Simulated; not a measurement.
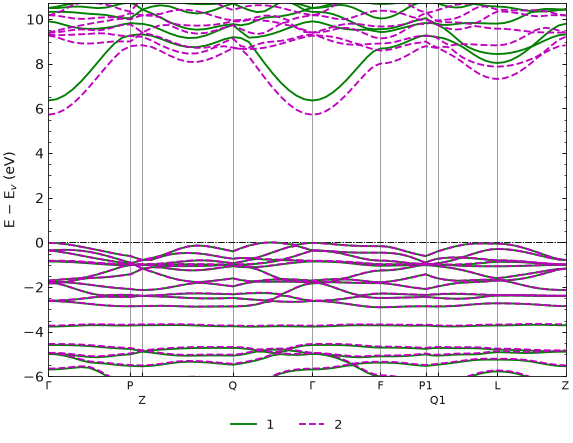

Band structures of SiO$_{2}$, space group R32, 9 atoms in the primitive cell (a = 7.951 Å, c = 7.850 Å (hexagonal axes)), by two methods on the same cell. Each is counted from its own valence-band top.

> Which curve is which? The methods: PBEsol, r2SCAN.

1 is r2SCAN; 2 is PBEsol. r2SCAN gives a gap of 6.36 eV along the path and PBEsol gives a gap of 5.72 eV along the path.

Settings. r2SCAN: built-in PAW, no spin polarisation, no spin-orbit coupling, 5×5×5 k mesh, 500 eV cutoff, Fermi-Dirac smearing of 0.05 eV. PBEsol: built-in PAW, no spin polarisation, no spin-orbit coupling, 5×5×5 k mesh, 420 eV cutoff, Fermi-Dirac smearing of 0.05 eV.

In reduced coordinates of the cell that was run, P is (0.442, −0.558, 0.442), Z is (0.5, −0.5, 0.5), Q is (0.383, 0.383, 0.383), F is (0.5, −0.5, 0), P1 is (0.558, −0.442, −0.442), Q1 is (0.617, −0.383, −0.383) and L is (0.5, 0, 0). The PAW data sets were made with another functional. LDA, GGA and most meta-GGA functionals understate gaps. The usual form of SiO2 is α-quartz.

Wall-clock times with 9 atoms in the input: PBEsol band structure, 22 s; r2SCAN band structure, 27 s. They ran on 4 threads of Arm Neoverse V1. This isn't a like-for-like benchmark. The hosts were shared, and the program was a development build.
